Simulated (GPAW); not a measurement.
# SiO2 (P4_2/mnm) in GPAW: further runs

The runs below take SiO2 through relaxation of cell and atoms, with PBEsol.

Everything below comes from runs of GPAW 26.7.0. Logs are shortened: lines on timing, memory, paths and dates and some standing lists are left out, and cuts for length are marked. The log counts tension as positive stress, the text compression.

**1. The structure**

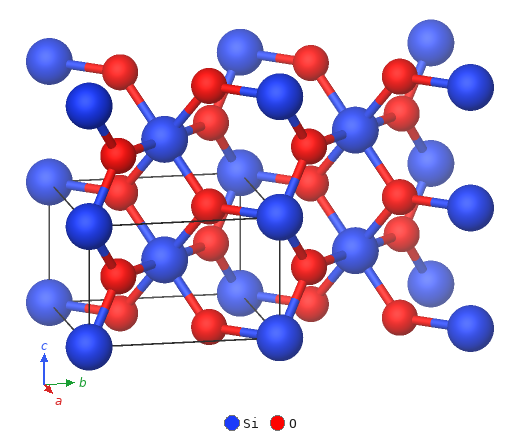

The structure, seen slightly off an axis (silicon blue, oxygen red).

The cell comes from a database or a generator and needn't be the stable form of this composition.

**2. Relaxation of cell and atoms, PBEsol, target pressure 20 GPa, at which the enthalpy is minimised**

Input file run.py:

```python
from ase import Atoms
from ase.filters import FrechetCellFilter
from ase.io import write
from ase.optimize import BFGS
from ase.units import GPa
from gpaw import GPAW, PW, setup_paths

setup_paths.insert(0, '.')

atoms = Atoms(['Si', 'Si', 'O', 'O', 'O', 'O'],
              cell=[[4.233169, 0.0, 0.0],
                    [0.0, 4.233169, 0.0],
                    [0.0, 0.0, 2.693495]],
              scaled_positions=[[0.0, 0.0, 0.0],
                                [0.5, 0.5, 0.5],
                                [0.806839, 0.193161, 0.5],
                                [0.306839, 0.306839, 0.0],
                                [0.193161, 0.806839, 0.5],
                                [0.693161, 0.693161, 0.0]],
              pbc=True)

calc = GPAW(mode=PW(800),
            xc='PBEsol',
            kpts={'size': (4, 4, 7), 'gamma': True},
            occupations={'name': 'fermi-dirac', 'width': 0.05},
            nbands=30,
            convergence={'density': 1e-05, 'forces': 0.0001},
            maxiter=150,
            txt='gpaw.txt')
atoms.calc = calc
opt = BFGS(FrechetCellFilter(atoms, scalar_pressure=20 * GPa), trajectory='relax.traj', logfile='-')
done = opt.run(fmax=0.02, steps=60)
calc.write('gs.gpw')
write('result.traj', atoms)
print('Converged:', done)
print('Cell:', atoms.cell.cellpar().round(4))
print('Volume:', round(atoms.get_volume(), 4))
print(atoms.get_scaled_positions().round(5))
```

Potentials or basis: PAW data sets generated in the run's folder for this functional, pw.

Run with:

```console
$ gpaw-setup -f PBEsol O Si
$ OMP_NUM_THREADS=1 python run.py
```

gpaw.txt:

```text
__  _  _
 | _ |_)|_||  |
 |__||  | ||/\| - 26.7.0

Input parameters:
  mode=PW(ecut=800.0),
  convergence={'density': 1e-05, 'forces': 0.0001},
  kpts=MonkhorstPack(size=(4, 4, 7), gamma=True),
  maxiter=150,
  nbands=30,
  occupations=Occupations(name='fermi-dirac', width=0.05),
  xc=XC(name='PBEsol')

Diagonalizing LCAO Hamiltonian
Converting LCAO to pw mode
    .---------.
   /|         |
  / |O        |
 *  .--Si-----.
 | /      O  /
 |/  O      /
 Si--------*

Atoms  # Å, Bohr magnetons
|   | symbol |        x |        y |        z |    initial magnetic moments |
|---|--------|----------|----------|----------|-----------------------------|
| 0 |     Si | 0.000000 | 0.000000 | 0.000000 | ( 0.0000,  0.0000,  0.0000) |
| 1 |     Si | 2.116585 | 2.116585 | 1.346747 | ( 0.0000,  0.0000,  0.0000) |
| 2 |      O | 3.415486 | 0.817683 | 1.346747 | ( 0.0000,  0.0000,  0.0000) |
| 3 |      O | 1.298901 | 1.298901 | 0.000000 | ( 0.0000,  0.0000,  0.0000) |
| 4 |      O | 0.817683 | 3.415486 | 1.346747 | ( 0.0000,  0.0000,  0.0000) |
| 5 |      O | 2.934268 | 2.934268 | 0.000000 | ( 0.0000,  0.0000,  0.0000) |

Unit cell  # Å
| periodic |        x |        y |        z |  lengths |    angles |
|----------|----------|----------|----------|----------|-----------|
|      yes | 4.233169 | 0.000000 | 0.000000 | 4.233169 | 90.000000 |
|      yes | 0.000000 | 4.233169 | 0.000000 | 4.233169 | 90.000000 |
|      yes | 0.000000 | 0.000000 | 2.693495 | 2.693495 | 90.000000 |

Number of symmetries: 8
Symmetry operations  # r_c * U_cc + t_c -> r_c
|   | kind |            matrix            |
|---|------|------------------------------|
| 0 |  E   |  1, 0, 0,  0, 1, 0,  0, 0, 1 |
| 1 |  σ   |  1, 0, 0,  0, 1, 0,  0, 0,-1 |
| 2 |  σ   |  0, 1, 0,  1, 0, 0,  0, 0, 1 |
| 3 |  C2  |  0, 1, 0,  1, 0, 0,  0, 0,-1 |
| 4 |  σ   |  0,-1, 0, -1, 0, 0,  0, 0, 1 |
| 5 |  C2  |  0,-1, 0, -1, 0, 0,  0, 0,-1 |
| 6 |  C2  | -1, 0, 0,  0,-1, 0,  0, 0, 1 |
| 7 |  i   | -1, 0, 0,  0,-1, 0,  0, 0,-1 |
[... 133 lines left out ...]
SCF iterations
|iter     | |      energy | eigst |  dens |force |
|---------|-|-------------|-------|-------|------|
|iter:   1| |  -53.367951 | +0.21 |       |      |
|iter:   2| |  -52.397895 | -2.04 | -0.76 |      |
|iter:   3| |  -49.439032 | -1.07 | -0.82 |      |
|iter:   4| |  -49.478229 | -3.26 | -1.43 |      |
|iter:   5| |  -49.494546 | -3.86 | -1.76 |      |
|iter:   6| |  -49.494589 | -5.82 | -3.07 |      |
|iter:   7| |  -49.494596c| -6.99 | -3.54 |      |
|iter:   8| |  -49.494596c| -7.62c| -4.20 |      |
|iter:   9| |  -49.494595c| -8.51c| -4.59 |      |
|iter:  10| |  -49.494596c| -9.13c| -5.33c|      |
|iter:  11| |  -49.494596c| -9.66c| -5.74c|-3.99 |
|iter:  12| |  -49.494596c|-10.97c| -6.55c|-4.99c|

Converged in 12 steps
Energy contributions relative to reference atoms: (reference = -23879.261166)

Energy contributions:
  Kinetic:          41.013127
  Coulomb:         -36.157544
  Zero:              0.836271
  External:          0.000000
  Xc:              -55.186449
  Entropy:          -0.000000
  Spinorbit:         0.000000
  ----------------------------
  Free energy:     -49.494596
  Extrapolated:    -49.494596
[... 28 lines left out ...]
Gap: 5.016 eV
Transition (v -> c):
  (s=0, k=0, n=15, [0.00, 0.00, 0.00]) -> (s=0, k=0, n=16, [0.00, 0.00, 0.00])
No difference between direct/indirect transitions

Stress tensor  # eV/Ang^3
|        x |        y |        z |
|----------|----------|----------|
| 0.019489 | 0.000000 | 0.000000 |
| 0.000000 | 0.019489 | 0.000000 |
| 0.000000 | 0.000000 | 0.013720 |

Forces  # eV/Ang
|        x |        y |       z |
|----------|----------|---------|
|  0.00000 |  0.00000 | 0.00000 |  # Si   0
|  0.00000 | -0.00000 | 0.00000 |  # Si   1
| -0.04221 |  0.04221 | 0.00000 |  # O    2
| -0.04221 | -0.04221 | 0.00000 |  # O    3
|  0.04221 | -0.04221 | 0.00000 |  # O    4
|  0.04221 |  0.04221 | 0.00000 |  # O    5

Interpolating wave functions to new cell

           O
              Si
                O
           O
       Si

Atoms  # Å, Bohr magnetons
|   | symbol |        x |         y |        z |    initial magnetic moments |
|---|--------|----------|-----------|----------|-----------------------------|
| 0 |     Si | 0.000000 | -0.000000 | 0.000000 | ( 0.0000,  0.0000,  0.0000) |
| 1 |     Si | 2.110742 |  2.110742 | 1.343178 | ( 0.0000,  0.0000,  0.0000) |
| 2 |      O | 3.405456 |  0.816027 | 1.343178 | ( 0.0000,  0.0000,  0.0000) |
| 3 |      O | 1.294715 |  1.294715 | 0.000000 | ( 0.0000,  0.0000,  0.0000) |
| 4 |      O | 0.816027 |  3.405456 | 1.343178 | ( 0.0000,  0.0000,  0.0000) |
| 5 |      O | 2.926769 |  2.926769 | 0.000000 | ( 0.0000,  0.0000,  0.0000) |

Unit cell  # Å
| periodic |         x |         y |        z |  lengths |    angles |
|----------|-----------|-----------|----------|----------|-----------|
|      yes |  4.221484 | -0.000000 | 0.000000 | 4.221484 | 90.000000 |
|      yes | -0.000000 |  4.221484 | 0.000000 | 4.221484 | 90.000000 |
|      yes |  0.000000 |  0.000000 | 2.686357 | 2.686357 | 90.000000 |

Number of symmetries: 8
Symmetry operations  # r_c * U_cc + t_c -> r_c
|   | kind |            matrix            |
|---|------|------------------------------|
| 0 |  E   |  1, 0, 0,  0, 1, 0,  0, 0, 1 |
| 1 |  σ   |  1, 0, 0,  0, 1, 0,  0, 0,-1 |
| 2 |  σ   |  0, 1, 0,  1, 0, 0,  0, 0, 1 |
| 3 |  C2  |  0, 1, 0,  1, 0, 0,  0, 0,-1 |
| 4 |  σ   |  0,-1, 0, -1, 0, 0,  0, 0, 1 |
| 5 |  C2  |  0,-1, 0, -1, 0, 0,  0, 0,-1 |
| 6 |  C2  | -1, 0, 0,  0,-1, 0,  0, 0, 1 |
| 7 |  i   | -1, 0, 0,  0,-1, 0,  0, 0,-1 |
[... 188 lines left out ...]
Gap: 5.152 eV
Transition (v -> c):
  (s=0, k=0, n=15, [0.00, 0.00, 0.00]) -> (s=0, k=0, n=16, [0.00, 0.00, 0.00])
No difference between direct/indirect transitions

Stress tensor  # eV/Ang^3
|        x |        y |         z |
|----------|----------|-----------|
| 0.005639 | 0.000000 |  0.000000 |
| 0.000000 | 0.005639 |  0.000000 |
| 0.000000 | 0.000000 | -0.004453 |

Forces  # eV/Ang
|        x |        y |       z |
|----------|----------|---------|
|  0.00000 |  0.00000 | 0.00000 |  # Si   0
|  0.00000 |  0.00000 | 0.00000 |  # Si   1
| -0.06499 |  0.06499 | 0.00000 |  # O    2
| -0.06498 | -0.06498 | 0.00000 |  # O    3
|  0.06499 | -0.06499 | 0.00000 |  # O    4
|  0.06498 |  0.06498 | 0.00000 |  # O    5

Interpolating wave functions to new cell

           O Si
                O
                O
       Si  O

Atoms  # Å, Bohr magnetons
|   | symbol |        x |         y |         z |    initial magnetic moments |
|---|--------|----------|-----------|-----------|-----------------------------|
| 0 |     Si | 0.000000 | -0.000000 | -0.000000 | ( 0.0000,  0.0000,  0.0000) |
| 1 |     Si | 2.063737 |  2.063737 |  1.315537 | ( 0.0000,  0.0000,  0.0000) |
| 2 |      O | 3.321475 |  0.805998 |  1.315537 | ( 0.0000,  0.0000,  0.0000) |
| 3 |      O | 1.257739 |  1.257739 | -0.000000 | ( 0.0000,  0.0000,  0.0000) |
| 4 |      O | 0.805998 |  3.321475 |  1.315537 | ( 0.0000,  0.0000,  0.0000) |
| 5 |      O | 2.869734 |  2.869734 | -0.000000 | ( 0.0000,  0.0000,  0.0000) |

Unit cell  # Å
| periodic |         x |         y |         z |  lengths |    angles |
|----------|-----------|-----------|-----------|----------|-----------|
|      yes |  4.127473 | -0.000000 | -0.000000 | 4.127473 | 90.000000 |
|      yes | -0.000000 |  4.127473 | -0.000000 | 4.127473 | 90.000000 |
|      yes |  0.000000 | -0.000000 |  2.631074 | 2.631074 | 90.000000 |

Number of symmetries: 8
Symmetry operations  # r_c * U_cc + t_c -> r_c
|   | kind |            matrix            |
|---|------|------------------------------|
| 0 |  E   |  1, 0, 0,  0, 1, 0,  0, 0, 1 |
| 1 |  σ   |  1, 0, 0,  0, 1, 0,  0, 0,-1 |
| 2 |  σ   |  0, 1, 0,  1, 0, 0,  0, 0, 1 |
| 3 |  C2  |  0, 1, 0,  1, 0, 0,  0, 0,-1 |
| 4 |  σ   |  0,-1, 0, -1, 0, 0,  0, 0, 1 |
| 5 |  C2  |  0,-1, 0, -1, 0, 0,  0, 0,-1 |
| 6 |  C2  | -1, 0, 0,  0,-1, 0,  0, 0, 1 |
| 7 |  i   | -1, 0, 0,  0,-1, 0,  0, 0,-1 |
[... 133 lines left out ...]
SCF iterations
|iter     | |      energy | eigst |  dens |force |
|---------|-|-------------|-------|-------|------|
|iter:   1| |  -50.148499 | -0.23 |       |      |
|iter:   2| |  -49.973886 | -3.25 | -1.22 |      |
|iter:   3| |  -49.309100 | -1.59 | -1.27 |      |
|iter:   4| |  -49.304972 | -3.51 | -2.09 |      |
|iter:   5| |  -49.306079c| -4.47 | -2.54 |      |
|iter:   6| |  -49.306349c| -5.67 | -3.07 |      |
|iter:   7| |  -49.306351c| -7.57c| -4.09 |      |
|iter:   8| |  -49.306351c| -7.58c| -4.56 |      |
|iter:   9| |  -49.306351c| -8.64c| -5.62c|      |
|iter:  10| |  -49.306351c| -9.55c| -6.18c|-4.14c|

Converged in 10 steps
Energy contributions relative to reference atoms: (reference = -23879.261166)

Energy contributions:
  Kinetic:          65.039516
  Coulomb:         -54.660964
  Zero:              0.803972
  External:          0.000000
  Xc:              -60.488876
  Entropy:          -0.000000
  Spinorbit:         0.000000
  ----------------------------
  Free energy:     -49.306351
  Extrapolated:    -49.306351
[... 219 lines left out ...]
SCF iterations
|iter     | |      energy | eigst |  dens |force |
|---------|-|-------------|-------|-------|------|
|iter:   1| |  -49.339142 | -2.34 |       |      |
|iter:   2| |  -49.338083 | -5.42 | -2.30 |      |
|iter:   3| |  -49.333827c| -3.80 | -2.34 |      |
|iter:   4| |  -49.333819c| -5.52 | -3.07 |      |
|iter:   5| |  -49.333832c| -6.55 | -3.50 |      |
|iter:   6| |  -49.333834c| -7.91c| -4.02 |      |
|iter:   7| |  -49.333834c| -8.60c| -5.00c|      |
|iter:   8| |  -49.333834c| -9.13c| -5.51c|-3.65 |
|iter:   9| |  -49.333834c|-10.31c| -6.35c|-4.40c|

Converged in 9 steps
Energy contributions relative to reference atoms: (reference = -23879.261166)

Energy contributions:
  Kinetic:          63.294451
  Coulomb:         -53.306304
  Zero:              0.806621
  External:          0.000000
  Xc:              -60.128602
  Entropy:          -0.000000
  Spinorbit:         0.000000
  ----------------------------
  Free energy:     -49.333834
  Extrapolated:    -49.333834
[... 1203 lines left out ...]
SCF iterations
|iter     | |      energy | eigst |  dens |force |
|---------|-|-------------|-------|-------|------|
|iter:   1| |  -49.336137 | -2.54 |       |      |
|iter:   2| |  -49.335525 | -5.54 | -2.39 |      |
|iter:   3| |  -49.332106c| -3.97 | -2.42 |      |
|iter:   4| |  -49.332105c| -5.61 | -3.18 |      |
|iter:   5| |  -49.332112c| -7.42c| -3.68 |      |
|iter:   6| |  -49.332112c| -8.57c| -4.57 |      |
|iter:   7| |  -49.332112c| -9.08c| -5.20c|      |
|iter:   8| |  -49.332112c| -9.64c| -5.68c|-3.83 |
|iter:   9| |  -49.332112c|-10.91c| -6.49c|-4.36c|

Converged in 9 steps
Energy contributions relative to reference atoms: (reference = -23879.261166)

Energy contributions:
  Kinetic:          62.927545
  Coulomb:         -52.985737
  Zero:              0.807012
  External:          0.000000
  Xc:              -60.080932
  Entropy:          -0.000000
  Spinorbit:         0.000000
  ----------------------------
  Free energy:     -49.332112
  Extrapolated:    -49.332112
[... 219 lines left out ...]
SCF iterations
|iter     | |      energy | eigst |  dens |force |
|---------|-|-------------|-------|-------|------|
|iter:   1| |  -49.333469 | -3.22 |       |      |
|iter:   2| |  -49.333337 | -6.29 | -2.65 |      |
|iter:   3| |  -49.332697c| -4.51 | -2.68 |      |
|iter:   4| |  -49.332729c| -6.21 | -3.40 |      |
|iter:   5| |  -49.332737c| -8.01c| -3.86 |      |
|iter:   6| |  -49.332737c| -8.24c| -5.02c|      |
|iter:   7| |  -49.332737c| -9.12c| -5.46c|-3.89 |
|iter:   8| |  -49.332737c| -9.95c| -5.90c|-4.18c|

Converged in 8 steps
Energy contributions relative to reference atoms: (reference = -23879.261166)

Energy contributions:
  Kinetic:          62.967609
  Coulomb:         -53.021406
  Zero:              0.806924
  External:          0.000000
  Xc:              -60.085863
  Entropy:           0.000000
  Spinorbit:         0.000000
  ----------------------------
  Free energy:     -49.332737
  Extrapolated:    -49.332737
[... 40 lines left out ...]
Forces  # eV/Ang
|        x |        y |       z |
|----------|----------|---------|
|  0.00000 |  0.00000 | 0.00000 |  # Si   0
|  0.00000 |  0.00000 | 0.00000 |  # Si   1
|  0.00230 | -0.00230 | 0.00000 |  # O    2
|  0.00230 |  0.00230 | 0.00000 |  # O    3
| -0.00230 |  0.00230 | 0.00000 |  # O    4
| -0.00230 | -0.00230 | 0.00000 |  # O    5

# Writing to gs.gpw (mode='')
```

It took 4.7 min on 1 thread of Intel Xeon 6975P-C (Granite Rapids), shared host; peak memory 0.28 GiB.

What came out:

| Quantity | Value |
| --- | --- |
| Free energy | -49.3327 eV |
| Relaxed volume | 7.49 Å³/atom |
| Relaxed cell | a = 4.112 Å, b = 4.112 Å, c = 2.658 Å, α = 90.00°, β = 90.00°, γ = 90.00° |
| Space group after relaxing | P4_2/mnm (No. 136) |
| Energy change on relaxing (the enthalpy is what falls) | +27.0 meV/atom |
| Ionic steps | 10 |
| Pressure after relaxing | 20.0 GPa |
| Largest force after relaxing | 0.003 eV/Å |
| Band gap on the k mesh | 6.12 eV, direct |

Forces in eV/Å, atoms in the order of the input:
```
Si   0.000  0.000  0.000
Si   0.000  0.000  0.000
O    0.002 -0.002  0.000
O    0.002  0.002  0.000
O   -0.002  0.002  0.000
O   -0.002 -0.002  0.000
```

The path:
| step | energy change (eV) | largest force (eV/Å) | pressure (GPa) | volume (Å³) |
| --- | --- | --- | --- | --- |
| 1 | 0.0000 | 0.0597 | -2.81 | 48.27 |
| 2 | -0.0036 | 0.0919 | -0.36 | 47.87 |
| 3 | 0.1882 | 0.1634 | 22.15 | 44.82 |
| 4 | 0.1608 | 0.0827 | 20.24 | 45.02 |
| 5 | 0.1524 | 0.0100 | 19.49 | 45.07 |
| 6 | 0.1519 | 0.1004 | 19.24 | 45.06 |
| 7 | 0.1559 | 0.1402 | 19.38 | 45.01 |
| 8 | 0.1610 | 0.1062 | 19.75 | 44.95 |
| 9 | 0.1625 | 0.0348 | 19.97 | 44.94 |
| 10 | 0.1619 | 0.0033 | 20.01 | 44.94 |

Final structure:
```cif
data_structure
_symmetry_space_group_name_H-M 'P 1'
_symmetry_Int_Tables_number 1
_cell_length_a 4.1118
_cell_length_b 4.1118
_cell_length_c 2.6581
_cell_angle_alpha 90.000
_cell_angle_beta 90.000
_cell_angle_gamma 90.000
_cell_volume 44.94
loop_
_atom_site_label
_atom_site_type_symbol
_atom_site_fract_x
_atom_site_fract_y
_atom_site_fract_z
_atom_site_occupancy
Si1 Si 0.00000 0.00000 0.00000 1
Si2 Si 0.50000 0.50000 0.50000 1
O1 O 0.80389 0.19611 0.50000 1
O2 O 0.30390 0.30390 0.00000 1
O3 O 0.19611 0.80389 0.50000 1
O4 O 0.69610 0.69610 0.00000 1
```

Caveat: later steps reuse the first step's grids. Zero-point motion and thermal expansion aren't in these numbers.

**3. Relaxation of cell and atoms, PBEsol, target pressure 30 GPa, at which the enthalpy is minimised**

Edit run.py of step 2 so:

```diff
@@ -30,3 +30,3 @@
 atoms.calc = calc
-opt = BFGS(FrechetCellFilter(atoms, scalar_pressure=20 * GPa), trajectory='relax.traj', logfile='-')
+opt = BFGS(FrechetCellFilter(atoms, scalar_pressure=30 * GPa), trajectory='relax.traj', logfile='-')
 done = opt.run(fmax=0.02, steps=60)
```

Potentials or basis: PAW data sets generated in the run's folder for this functional, pw.

Run with:

```console
$ gpaw-setup -f PBEsol O Si
$ OMP_NUM_THREADS=1 python run.py
```

Run time: 4.3 min. Hardware: 1 thread of Intel Xeon 6975P-C (Granite Rapids), shared host; peak memory 0.28 GiB.

It converged, with:

```
Free energy                                            : -49.1603 eV
Relaxed volume                                         : 7.31 Å³/atom
Relaxed cell                                           : a = 4.074 Å, b = 4.074 Å, c = 2.642 Å, α = 90.00°, β = 90.00°, γ = 90.00°
Space group after relaxing                             : P4_2/mnm (No. 136)
Energy change on relaxing (the enthalpy is what falls) : +55.7 meV/atom
Ionic steps                                            : 10
Pressure after relaxing                                : 30.0 GPa
Largest force after relaxing                           : 0.005 eV/Å
Band gap on the k mesh                                 : 6.55 eV, direct
```

Forces in eV/Å, atoms in the order of the input:
```
Si   0.000  0.000  0.000
Si   0.000  0.000  0.000
O    0.004 -0.004  0.000
O    0.004  0.004  0.000
O   -0.004  0.004  0.000
O   -0.004 -0.004  0.000
```

Stress tensor (GPa, compression positive):
```
30.04  0.00  0.00
 0.00 30.04  0.00
 0.00  0.00 29.93
```

Step by step:
| step | energy change (eV) | largest force (eV/Å) | pressure (GPa) | volume (Å³) |
| --- | --- | --- | --- | --- |
| 1 | 0.0000 | 0.0597 | -2.81 | 48.27 |
| 2 | -0.0031 | 0.1178 | 0.77 | 47.70 |
| 3 | 0.4010 | 0.2633 | 33.85 | 43.60 |
| 4 | 0.3311 | 0.1243 | 30.19 | 43.93 |
| 5 | 0.3211 | 0.0080 | 29.47 | 43.97 |
| 6 | 0.3229 | 0.1240 | 29.29 | 43.94 |
| 7 | 0.3285 | 0.1749 | 29.45 | 43.90 |
| 8 | 0.3350 | 0.1407 | 29.79 | 43.85 |
| 9 | 0.3356 | 0.0503 | 29.97 | 43.84 |
| 10 | 0.3343 | 0.0052 | 30.00 | 43.84 |

Final structure:
```xyz
6
Lattice="4.0738 0.0000 0.0000 0.0000 4.0738 0.0000 0.0000 0.0000 2.6418" Properties=species:S:1:pos:R:3 pbc="T T T"
Si    0.0000    0.0000    0.0000
Si    2.0369    2.0369    1.3209
O     3.2723    0.8016    1.3209
O     1.2354    1.2354    0.0000
O     0.8016    3.2723    1.3209
O     2.8385    2.8385    0.0000
```

Levels at points of the mesh, in eV from the valence-band top:
```
           k point  band 12  band 13  band 14  band 15  band 16  band 17  band 18  band 19  band 20  band 21
(0.00, 0.00, 0.00)    -3.39    -2.49    -0.90    -0.90     0.00     6.55     6.56     8.61     8.61    10.90
(0.50, 0.00, 0.00)    -4.28    -2.83    -2.83    -1.10    -1.10     8.29     8.29     9.24     9.24    11.50
(0.50, 0.50, 0.00)    -3.55    -3.00    -3.00    -2.50    -2.50     7.98     7.98    10.41    10.41    13.74
```

Caveat: later steps reuse the first step's grids.
